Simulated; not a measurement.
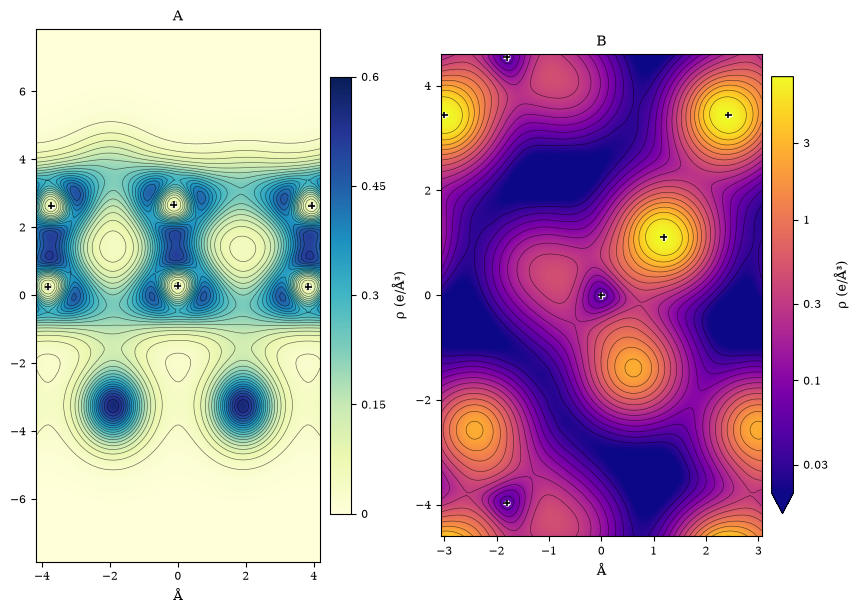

The valence pseudo-density of 2 systems, each on a plane through atoms (crosses mark nuclei in the plane).

The calculation used DFT PBE+D3(BJ), scalar-relativistic, plane waves, PAW.

System 1: Si (slab), the (010) plane of the calculation cell, a cut from vacuum to vacuum. Not relaxed (largest force component 0.9 eV/Å).

System 2: SiO2, the (110) plane of the conventional cell. Space group P3₂21.

```
CELL_PARAMETERS angstrom
4.91528 0.00000 0.00000
-2.45764 4.25676 0.00000
0.00000 0.00000 5.42209
ATOMIC_POSITIONS crystal
Si 0.46612 0.00000 0.66667
Si 0.00000 0.46612 0.33333
Si 0.53388 0.53388 0.00000
O 0.27398 0.41015 0.22023
O 0.58985 0.86384 0.88690
O 0.13616 0.72602 0.55356
O 0.41015 0.27398 0.77977
O 0.86384 0.58985 0.11310
O 0.72602 0.13616 0.44644
```

### Match each panel to its system.

Panel A is system 1, Si: the plane holds Si. Si–Si (2.39 Å): ρ at the midpoint is about 0.5 e/Å³. Panel B is system 2, SiO2: the plane holds Si and O. Si–O (1.63 Å): ρ is about 1.2 e/Å³ halfway.

Wall time of the runs: PBE+D3(BJ) cell relaxation (9 atoms), 8.6 s on 2 threads of Intel Xeon Gold 6455B (Sapphire Rapids); PBE+D3(BJ) single point (24 atoms), 34 s on 2 threads of Arm Neoverse V1. The times give a sense of scale, and aren't a controlled comparison. The hosts were shared, so the times are rough. The program was a development build.
